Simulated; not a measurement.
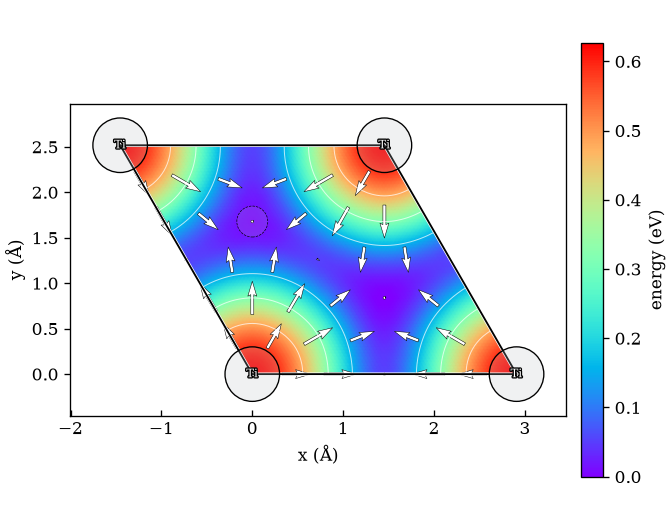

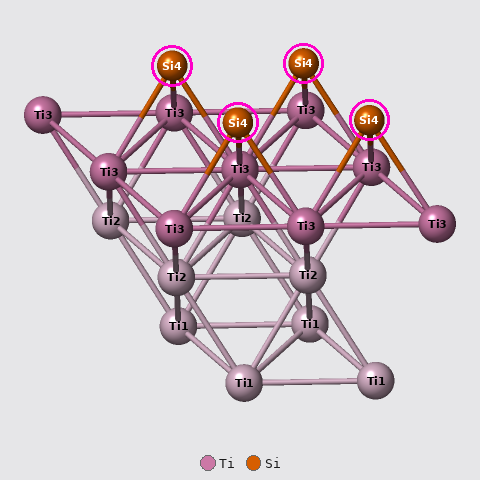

Energy landscape of Si on a Ti(111) slab cut from the Fm-3m phase, its upper half relaxed before the scan (3 atoms of substrate and one adsorbate in a 1 × 1 cell). Si is moved over the surface cell; relaxed at each place: the height of the adsorbate's atoms; substrate rigid; the origin of the map has the adsorbate above Ti3. Places are given modulo a cell vector. The map is drawn in real space over the plane of the surface. The scan uses a 6 × 6 grid; 10 points were computed and 26 follow by symmetry. Energies: eV, counted from the lowest grid point. With one adsorbate in each 1 × 1 cell, its nearest image is 2.9 Å away, so neighbouring adsorbates interact. Theory: DFT PBE, scalar-relativistic, plane waves, PAW. Settings: cutoff 420 eV, k-mesh 9×9×1, gaussian smearing 0.1 eV, no spin polarisation.

Drawn: a smooth colour map with a few white contour lines, arrows along the force (downhill), their lengths compressed, labelled circles for the atoms of the top layer and small ones for the second layer, the outline of one cell of the plane. Between grid points the surface is interpolated. The second picture is the structure at the lowest point; rings mark the moved atoms.

Describe this landscape.

The lowest grid point is at a threefold hollow over a third-layer Ti atom, (4/6, 2/6) of the cell vectors. There is a further well near a threefold hollow over a second-layer Ti atom, (2/6, 4/6) of the cell vectors (0.009 eV above the lowest at that grid point). The highest grid point, the top site over a surface Ti atom, (0/6, 0/6) of the cell vectors, lies 0.627 eV above the lowest. On the interpolated surface the easiest way out of the lowest well to the well at a threefold hollow over a second-layer Ti atom, (2/6, 4/6) of the cell vectors passes a barrier of about 0.053 eV. At the lowest point the adsorbate has 3 Ti at 2.77 Å as nearest neighbours, at the highest 1 Ti at 2.57 Å. Its relaxed height above the top atom is 2.20 Å at the lowest and 2.56 Å at the highest point.

The input of one point:

```yaml
crystal:
  lattice:
    - [2.9075446922, 0.0, 0.0]
    - [-1.4537723461, 2.5180075661, 0.0]
    - [0.0, 0.0, 19.9935258017]
  atoms:
    - { symbol: Ti, position: [0.6666666667, 0.3333333333, 0.2000647629] }
    - { symbol: Ti, position: [0.3333333333, 0.6666666667, 0.3124429303] }
    - { symbol: Ti, position: [0.0, 0.0, 0.4248138065] }
    - { symbol: Si, position: [0.6666666667, 0.3333333333, 0.5218591503] }
basis:
  ecutwfc: 420
kpoints:
  mp_grid: { grid: [9, 9, 1] }
hamiltonian:
  xc: pbe
  pseudopotentials: { kind: paw, paw: { folder: soft_1 } }
scf:
  occupations: { method: gaussian, width: 0.1 }
output:
  forces: true
  eigenvalues: true
relax:
  adjacent_minimum: "off"
  f_tol: 0.025
  max_steps: 16
  constraints: [{ sites: [0, 1, 2] }, { sites: [3], fix: xy }]
efield:
  axis: 3
  dipole_correction: true
  ramp_width: 0.04
```

Time for the 10 points that were run: 2.5 min on 1 thread of Intel(R) Xeon(R) 6975P-C (Granite Rapids) (shared host).
